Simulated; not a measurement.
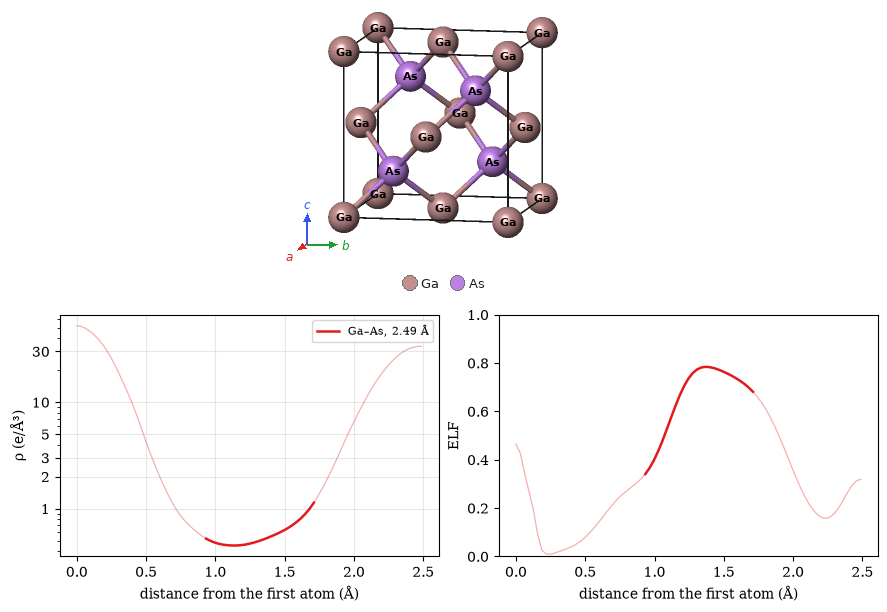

GaAs. Valence charge density (pseudo) and electron localisation function along straight lines between neighbouring atoms. Thin, pale parts lie inside the atomic spheres. The structure is drawn too.

Space group F-43m; a cell that goes back to a database of computed crystals (as listed there, or changed since), not necessarily the ambient phase.

Level of theory: DFT PBE, scalar-relativistic, plane waves, PAW.

Core electrons are frozen (PAW), and the valence fields are smoothed inside the atomic spheres.

What can be read from the curves?

Answer. Ga–As (2.49 Å): ρ at the midpoint is about 0.47 e/Å³; the ELF peaks at about 0.80 between the atoms, as expected for a covalent bond.

Time and hardware: a run of the PBE cell relaxation behind this (2 atoms in its input) needed 6.8 s of wall time on 2 threads of Arm Neoverse V1, with a peak memory of 0.37 GiB. The host was shared with other jobs. The program was a development build.
